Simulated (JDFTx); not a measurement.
**Geometry relaxation, with input and output: Zn (part 1 of 2)**

The run: geometry relaxation of Zn (P6₃/mmc, 2 atoms in the cell). Method and program: Kohn-Sham DFT of a periodic cell, PBE, PseudoDojo-SR-PBE-0.5-standard, no spin polarisation (JDFTx 1.7.0 (patched build)).

The structure derives from an entry of the Crystallography Open Database.

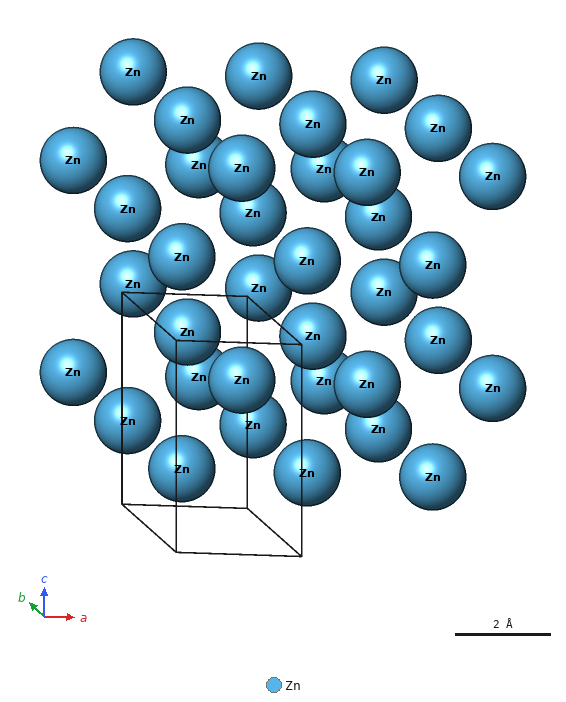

*The structure as given in the input (spheres-only view of the cell of the calculation, repeated 3 × 3 × 2, seen at an oblique angle). An atom can appear more than once, as a periodic image.*

Input:
```
include Zn.lattice
coords-type Lattice
include Zn.ionpos

ion-species pseudo/Zn.upf
elec-cutoff 42 336
elec-ex-corr gga-PBE
kpoint-folding 6 6 3
elec-smearing Fermi 0.0018374661
elec-n-bands 27
electronic-SCF nIterations 100 energyDiffThreshold 1e-09
electronic-minimize nIterations 30 energyDiffThreshold 1e-7
forces-output-coords Cartesian
lattice-minimize nIterations 40 energyDiffThreshold 1e-6

dump-name run.$VAR
dump End Ecomponents EigStats BandEigs Kpoints Forces Stress ElecDensity Dtot KEdensity
```

File Zn.lattice:
```
lattice \
    5.0455687528    -2.5227843764     0.0000000000 \
    0.0000000000     4.3695907164     0.0000000000 \
    0.0000000000     0.0000000000     9.3843799349
```

File Zn.ionpos:
```
ion Zn     0.6666666667     0.3333333333     0.7500000000 1
ion Zn     0.3333333333     0.6666666667     0.2500000000 1
```

Launch command:
```bash
jdftx -c 1 -i Zn.in -o Zn.out
```

Log:
```
*************** JDFTx 1.7.0 (patched build) ***************

Input parsed successfully to the following command list (including defaults):
[... the input with its defaults ...]

---------- Setting up symmetries ----------

Found 24 point-group symmetries of the bravais lattice
Found 24 space-group symmetries with basis
Applied RMS atom displacement 2.91306e-10 bohrs to make symmetries exact.

---------- Initializing the Grid ----------
R =
[      5.04557     -2.52278            0  ]
[            0      4.36959            0  ]
[            0            0      9.38438  ]
unit cell volume = 206.898
G =
[    1.24529   0.718967         -0  ]
[          0    1.43793          0  ]
[          0         -0   0.669537  ]
Minimum fftbox size, Smin = [  44  44  80  ]
Chosen fftbox size, S = [  48  48  80  ]

---------- Initializing tighter grid for wavefunction operations ----------
R =
[      5.04557     -2.52278            0  ]
[            0      4.36959            0  ]
[            0            0      9.38438  ]
unit cell volume = 206.898
G =
[    1.24529   0.718967         -0  ]
[          0    1.43793          0  ]
[          0         -0   0.669537  ]
Minimum fftbox size, Smin = [  32  32  56  ]
Chosen fftbox size, S = [  32  32  56  ]

---------- Exchange Correlation functional ----------
Initalized PBE GGA exchange.
Initalized PBE GGA correlation.

---------- Setting up pseudopotentials ----------
Width of ionic core gaussian charges (only for fluid interactions / plotting) set to 0

Reading pseudopotential file 'pseudo/Zn.upf':
  'Zn' pseudopotential, 'PBE' functional
  Generated using ONCVPSP code by D. R. Hamann
  20 valence electrons, 4 orbitals, 6 projectors, 1001 radial grid points, with lMax = 2
    3S    l: 0   occupation:  2.0   eigenvalue: -4.749201
    3P    l: 1   occupation:  6.0   eigenvalue: -3.064985
    3D    l: 2   occupation: 10.0   eigenvalue: -0.372654
    4S    l: 0   occupation:  2.0   eigenvalue: -0.219719
  Core radius for overlap checks: 1.79 bohrs.

Initialized 1 species with 2 total atoms.

Folded 1 k-points by 6x6x3 to 108 k-points.

---------- Setting up k-points, bands, fillings ----------
Reduced to 14 k-points under symmetry.
Computing the number of bands and number of electrons
Calculating initial fillings.
nElectrons:  40.000000   nBands: 27   nStates: 14

----- Setting up reduced wavefunction bases (one per k-point) -----
average nbasis = 2689.769 , ideal nbasis = 2689.827

---------- Setting up ewald sum ----------
Optimum gaussian width for ewald sums = 2.102119 bohr.
Real space sum over 1521 unit cells with max indices [  6  6  4  ]
Reciprocal space sum over 2057 terms with max indices [  5  5  8  ]

---------- Allocating electronic variables ----------
Initializing wave functions:  linear combination of atomic orbitals
Note: number of bands (27) exceeds available atomic orbitals (20)
Zn pseudo-atom occupations:   s ( 2 2 )  p ( 6 )  d ( 10 )
	FillingsUpdate:  mu: +0.575028695  nElectrons: 40.000000
LCAOMinimize: Iter:   0  F: -413.0321211910851389  |grad|_K:  1.175e-03  alpha:  1.000e+00
	FillingsUpdate:  mu: +0.579292519  nElectrons: 40.000000
LCAOMinimize: Iter:   1  F: -413.0362084181118689  |grad|_K:  2.232e-05  alpha:  6.247e-01  linmin:  5.600e-02  cgtest: -5.136e-01
	FillingsUpdate:  mu: +0.579280920  nElectrons: 40.000000
[... 4 lines of inner loops ...]
	FillingsUpdate:  mu: +0.579240854  nElectrons: 40.000000
LCAOMinimize: Iter:   4  F: -413.0362106329803851  |grad|_K:  8.274e-09  alpha:  9.160e-01  linmin: -6.650e-03  cgtest:  3.688e-02
LCAOMinimize: Encountered beta<0, resetting CG.
LCAOMinimize: Converged (|Delta F|<1.000000e-06 for 2 iters).

--------- Lattice Minimization ---------

-------- Electronic minimization -----------
Will mix electronic density at each iteration.
	FillingsUpdate:  mu: +0.579240854  nElectrons: 40.000000
	FillingsUpdate:  mu: +0.560318347  nElectrons: 40.000000
SCF: Cycle:  0   F: -413.103112098124427   dF: -6.690e-02   |Residual|: 3.026e-02   |deigs|: 4.879e-02
	FillingsUpdate:  mu: +0.560192872  nElectrons: 40.000000
SCF: Cycle:  1   F: -413.103632731373295   dF: -5.206e-04   |Residual|: 1.370e-02   |deigs|: 4.862e-03
	FillingsUpdate:  mu: +0.560064220  nElectrons: 40.000000
SCF: Cycle:  2   F: -413.103666330132171   dF: -3.360e-05   |Residual|: 3.858e-03   |deigs|: 1.724e-03
	FillingsUpdate:  mu: +0.559843077  nElectrons: 40.000000
SCF: Cycle:  3   F: -413.103668949497319   dF: -2.619e-06   |Residual|: 2.846e-03   |deigs|: 1.375e-03
	FillingsUpdate:  mu: +0.559913582  nElectrons: 40.000000
SCF: Cycle:  4   F: -413.103672693799410   dF: -3.744e-06   |Residual|: 6.987e-04   |deigs|: 8.032e-04
	FillingsUpdate:  mu: +0.559904551  nElectrons: 40.000000
SCF: Cycle:  5   F: -413.103672916251185   dF: -2.225e-07   |Residual|: 1.692e-04   |deigs|: 1.599e-04
	FillingsUpdate:  mu: +0.559902669  nElectrons: 40.000000
SCF: Cycle:  6   F: -413.103672934127587   dF: -1.788e-08   |Residual|: 2.180e-05   |deigs|: 6.936e-05
	FillingsUpdate:  mu: +0.559902822  nElectrons: 40.000000
SCF: Cycle:  7   F: -413.103672936217038   dF: -2.089e-09   |Residual|: 2.796e-05   |deigs|: 4.896e-05
	FillingsUpdate:  mu: +0.559903480  nElectrons: 40.000000
SCF: Cycle:  8   F: -413.103672937211456   dF: -9.944e-10   |Residual|: 7.110e-06   |deigs|: 4.129e-05
	FillingsUpdate:  mu: +0.559903729  nElectrons: 40.000000
SCF: Cycle:  9   F: -413.103672937418366   dF: -2.069e-10   |Residual|: 7.811e-07   |deigs|: 3.177e-05
SCF: Converged (|Delta E|<1.000000e-09 for 2 iters).

Setting wave functions to eigenvectors of Hamiltonian
# Lattice vectors:
R =
[      5.04557     -2.52278            0  ]
[            0      4.36959            0  ]
[            0            0      9.38438  ]
unit cell volume = 206.898

# Strain tensor in Cartesian coordinates:
[            0            0            0  ]
[            0            0            0  ]
[            0            0            0  ]

# Stress tensor in Cartesian coordinates [Eh/a0^3]:
[  9.96911e-05            0            0  ]
[            0  9.96911e-05            0  ]
[            0            0 -0.000126466  ]

# Ionic positions in lattice coordinates:
ion Zn   0.666666666666667   0.333333333333333   0.750000000000000 1
ion Zn   0.333333333333333   0.666666666666667   0.250000000000000 1

# Forces in Cartesian coordinates:
force Zn   0.000000000000000   0.000000000000000   0.000000000000000 1
force Zn   0.000000000000000  -0.000000000000000   0.000000000000000 1

# Energy components:
   Eewald =     -245.4341886282418557
       EH =      139.8096222182236090
     Eloc =     -355.8803404415731393
      Enl =      -96.1396994485564136
      Exc =      -44.9088061765347106
 Exc_core =        4.9804235229331519
       KE =      184.4695945626870071
-------------------------------------
     Etot =     -413.1033943910623520
       TS =        0.0002785463560264
-------------------------------------
        F =     -413.1036729374183665

LatticeMinimize: Iter:   0  F: -413.103672937418366  |grad|_K:  6.625e-03

#--- Lowdin population analysis ---
# oxidation-state Zn +0.552 +0.552

-------- Electronic minimization -----------
Will mix electronic density at each iteration.
	FillingsUpdate:  mu: +0.559903729  nElectrons: 40.000000
	FillingsUpdate:  mu: +0.560213385  nElectrons: 40.000000
SCF: Cycle:  0   F: -413.103716180653578   dF: -2.170e-06   |Residual|: 1.581e-04   |deigs|: 7.129e-05
	FillingsUpdate:  mu: +0.560210087  nElectrons: 40.000000
SCF: Cycle:  1   F: -413.103716219297553   dF: -3.864e-08   |Residual|: 6.846e-05   |deigs|: 2.912e-05
	FillingsUpdate:  mu: +0.560208295  nElectrons: 40.000000
SCF: Cycle:  2   F: -413.103716223096455   dF: -3.799e-09   |Residual|: 2.141e-05   |deigs|: 1.623e-05
	FillingsUpdate:  mu: +0.560208459  nElectrons: 40.000000
SCF: Cycle:  3   F: -413.103716223788865   dF: -6.924e-10   |Residual|: 4.174e-06   |deigs|: 1.276e-05
	FillingsUpdate:  mu: +0.560208375  nElectrons: 40.000000
SCF: Cycle:  4   F: -413.103716223921424   dF: -1.326e-10   |Residual|: 2.218e-06   |deigs|: 1.067e-05
SCF: Converged (|Delta E|<1.000000e-09 for 2 iters).

Setting wave functions to eigenvectors of Hamiltonian
LatticeMinimize: 	Wolfe criterion not satisfied: alpha: 1  (E-E0)/|gdotd0|: -0.986148  gdotd/gdotd0: 0.971874 (taking cubic step)

-------- Electronic minimization -----------
Will mix electronic density at each iteration.
	FillingsUpdate:  mu: +0.560208375  nElectrons: 40.000000
	FillingsUpdate:  mu: +0.560808140  nElectrons: 40.000000
SCF: Cycle:  0   F: -413.103798801006235   dF: -8.628e-06   |Residual|: 3.054e-04   |deigs|: 1.148e-05
	FillingsUpdate:  mu: +0.560801213  nElectrons: 40.000000
SCF: Cycle:  1   F: -413.103798859760900   dF: -5.875e-08   |Residual|: 1.433e-04   |deigs|: 3.823e-05
	FillingsUpdate:  mu: +0.560797539  nElectrons: 40.000000
SCF: Cycle:  2   F: -413.103798868636034   dF: -8.875e-09   |Residual|: 4.588e-05   |deigs|: 1.396e-05
	FillingsUpdate:  mu: +0.560798613  nElectrons: 40.000000
SCF: Cycle:  3   F: -413.103798870413243   dF: -1.777e-09   |Residual|: 1.624e-05   |deigs|: 1.357e-05
	FillingsUpdate:  mu: +0.560797969  nElectrons: 40.000000
SCF: Cycle:  4   F: -413.103798870835817   dF: -4.226e-10   |Residual|: 4.539e-06   |deigs|: 5.880e-06
	FillingsUpdate:  mu: +0.560798027  nElectrons: 40.000000
SCF: Cycle:  5   F: -413.103798870911930   dF: -7.611e-11   |Residual|: 6.713e-07   |deigs|: 4.083e-06
SCF: Converged (|Delta E|<1.000000e-09 for 2 iters).

Setting wave functions to eigenvectors of Hamiltonian
LatticeMinimize: 	Wolfe criterion not satisfied: alpha: 3  (E-E0)/|gdotd0|: -2.869  gdotd/gdotd0: 0.910191 (taking cubic step)

-------- Electronic minimization -----------
Will mix electronic density at each iteration.
	FillingsUpdate:  mu: +0.560798027  nElectrons: 40.000000
	FillingsUpdate:  mu: +0.561926834  nElectrons: 40.000000
SCF: Cycle:  0   F: -413.103946723882075   dF: -3.348e-05   |Residual|: 6.106e-04   |deigs|: 1.685e-05
	FillingsUpdate:  mu: +0.561912317  nElectrons: 40.000000
SCF: Cycle:  1   F: -413.103946902861082   dF: -1.790e-07   |Residual|: 2.901e-04   |deigs|: 7.203e-05
	FillingsUpdate:  mu: +0.561905031  nElectrons: 40.000000
SCF: Cycle:  2   F: -413.103946929178392   dF: -2.632e-08   |Residual|: 8.447e-05   |deigs|: 1.855e-05
	FillingsUpdate:  mu: +0.561905814  nElectrons: 40.000000
SCF: Cycle:  3   F: -413.103946934623366   dF: -5.445e-09   |Residual|: 1.919e-05   |deigs|: 1.809e-05
	FillingsUpdate:  mu: +0.561905203  nElectrons: 40.000000
SCF: Cycle:  4   F: -413.103946935685599   dF: -1.062e-09   |Residual|: 9.265e-06   |deigs|: 3.942e-06
	FillingsUpdate:  mu: +0.561905505  nElectrons: 40.000000
SCF: Cycle:  5   F: -413.103946935927297   dF: -2.417e-10   |Residual|: 1.244e-06   |deigs|: 1.960e-06
	FillingsUpdate:  mu: +0.561905476  nElectrons: 40.000000
SCF: Cycle:  6   F: -413.103946935985334   dF: -5.804e-11   |Residual|: 9.900e-07   |deigs|: 6.106e-07
SCF: Converged (|Delta E|<1.000000e-09 for 2 iters).

Setting wave functions to eigenvectors of Hamiltonian
# Lattice vectors:
R =
[      5.02477     -2.51238            0  ]
[            0      4.35158            0  ]
[            0            0      9.43359  ]
unit cell volume = 206.272

# Strain tensor in Cartesian coordinates:
[   -0.0041225            0            0  ]
[            0   -0.0041225            0  ]
[            0            0   0.00524373  ]

# Stress tensor in Cartesian coordinates [Eh/a0^3]:
[  7.43653e-05            0            0  ]
[            0  7.43653e-05            0  ]
[            0            0  -0.00010267  ]

# Ionic positions in lattice coordinates:
ion Zn   0.666666666666667   0.333333333333333   0.750000000000000 1
ion Zn   0.333333333333333   0.666666666666667   0.250000000000000 1

# Forces in Cartesian coordinates:
force Zn   0.000000000000000  -0.000000000000000   0.000000000000000 1
force Zn  -0.000000000000000   0.000000000000000   0.000000000000000 1

# Energy components:
   Eewald =     -245.5743815111345327
       EH =      139.7335895016201448
     Eloc =     -355.6646294929323631
      Enl =      -96.1378257538509615
      Exc =      -44.9101171234849517
 Exc_core =        4.9804235744825940
       KE =      184.4692047419503638
-------------------------------------
     Etot =     -413.1037360633496860
       TS =        0.0002108726356650
-------------------------------------
        F =     -413.1039469359853342

LatticeMinimize: Iter:   1  F: -413.103946935985334  |grad|_K:  5.126e-03  alpha:  7.000e+00  linmin: -9.991e-01

#--- Lowdin population analysis ---
# oxidation-state Zn +0.555 +0.555

-------- Electronic minimization -----------
Will mix electronic density at each iteration.
	FillingsUpdate:  mu: +0.561905476  nElectrons: 40.000000
	FillingsUpdate:  mu: +0.567383928  nElectrons: 40.000000
SCF: Cycle:  0   F: -413.104287521273307   dF: -1.044e-03   |Residual|: 3.796e-03   |deigs|: 5.354e-04
	FillingsUpdate:  mu: +0.567348882  nElectrons: 40.000000
SCF: Cycle:  1   F: -413.104291589331126   dF: -4.068e-06   |Residual|: 1.839e-03   |deigs|: 3.658e-04
	FillingsUpdate:  mu: +0.567363169  nElectrons: 40.000000
SCF: Cycle:  2   F: -413.104292422562708   dF: -8.332e-07   |Residual|: 4.963e-04   |deigs|: 5.593e-05
	FillingsUpdate:  mu: +0.567384678  nElectrons: 40.000000
SCF: Cycle:  3   F: -413.104292551171795   dF: -1.286e-07   |Residual|: 1.024e-04   |deigs|: 1.009e-04
	FillingsUpdate:  mu: +0.567384249  nElectrons: 40.000000
SCF: Cycle:  4   F: -413.104292565125149   dF: -1.395e-08   |Residual|: 5.955e-05   |deigs|: 1.512e-05
	FillingsUpdate:  mu: +0.567385809  nElectrons: 40.000000
SCF: Cycle:  5   F: -413.104292569444340   dF: -4.319e-09   |Residual|: 4.899e-06   |deigs|: 1.262e-05
	FillingsUpdate:  mu: +0.567385813  nElectrons: 40.000000
SCF: Cycle:  6   F: -413.104292570224743   dF: -7.804e-10   |Residual|: 3.446e-06   |deigs|: 4.878e-06
	FillingsUpdate:  mu: +0.567385864  nElectrons: 40.000000
SCF: Cycle:  7   F: -413.104292570467692   dF: -2.429e-10   |Residual|: 1.706e-06   |deigs|: 1.062e-05
SCF: Converged (|Delta E|<1.000000e-09 for 2 iters).

Setting wave functions to eigenvectors of Hamiltonian
# Lattice vectors:
R =
[      4.96033     -2.48016            0  ]
[            0      4.29577            0  ]
[            0            0      9.60243  ]
unit cell volume = 204.613

# Strain tensor in Cartesian coordinates:
[   -0.0168944            0            0  ]
[            0   -0.0168944            0  ]
[            0            0    0.0232355  ]
```
